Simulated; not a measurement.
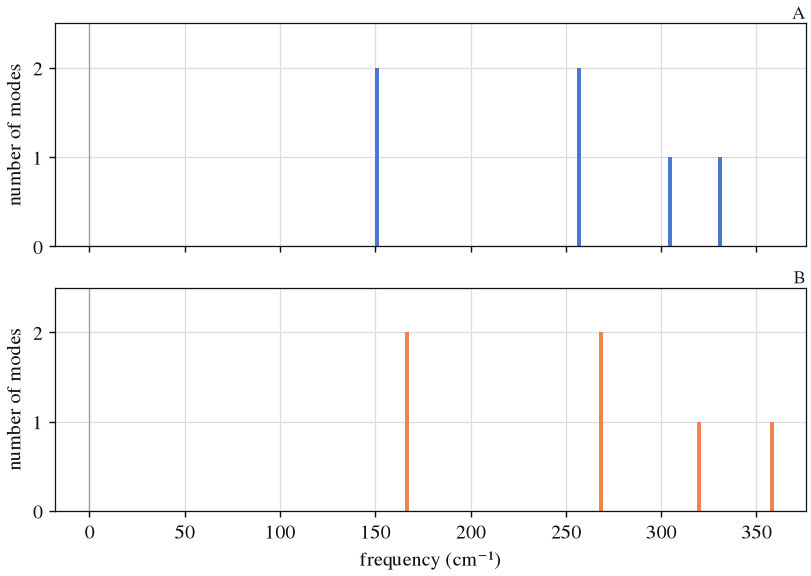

The figure compares two calculations of the zone-centre optical phonon frequencies (the three acoustic modes are left out). The first is for HfS₂, space group P-3m1 (No. 164).

Structure:
```cif
data_structure
_symmetry_space_group_name_H-M 'P 1'
_symmetry_Int_Tables_number 1
_cell_length_a 3.6056
_cell_length_b 3.6056
_cell_length_c 5.7690
_cell_angle_alpha 90.000
_cell_angle_beta 90.000
_cell_angle_gamma 120.000
_cell_volume 64.95
loop_
_atom_site_label
_atom_site_type_symbol
_atom_site_fract_x
_atom_site_fract_y
_atom_site_fract_z
_atom_site_occupancy
Hf1 Hf 0.00000 0.00000 0.00000 1
S1 S 0.66667 0.33333 0.74754 1
S2 S 0.33333 0.66667 0.25246 1
```

Method: harmonic phonon frequencies at the zone centre with atoms at rest in the given cell, without the long-range term of polar modes, the three translations left out, imaginary frequencies are negative; plane waves with PAW datasets, Γ-centred k mesh. Level: PBE with D3(BJ), no spin polarisation.

- wave cutoff: 420 eV
- k mesh: 12×12×6
- occupations: fixed
- pressure: 0 GPa
- phonon method: linear response

In the second, the cell is compressed by 9.5 % in volume, to 19.60 Å³/atom, with shape and atoms relaxed (pressure 5 GPa against 0). The second calculation uses k mesh 12×12×8.

**Which of A and B is the second calculation, and what did the change do?**

B. The highest mode rises from 331.0 to 357.9 cm⁻¹ (+8.1 %) and the lowest optical mode rises from 151.2 to 166.6 cm⁻¹ (+10 %). The shift of the highest mode amounts to a Grüneisen parameter of 0.78.

For 19.60 Å³/atom, limits of the calculation: a crossing between the sampled k points may be missed; gap may have closed between mesh points.

Run times: of two timed runs behind this (PBE+D3(BJ) phonon), the shorter took 2.7 min of wall time and the longer 4 min, on one thread of AMD EPYC 9R45 (Zen 5). Launch command: `dft run input.yaml --threads 1 --pin off --max-ram 3072MiB --backend cpu --events-out ev --progress --plain --runs-dir out`. The hosts were shared, and the program was a development build.
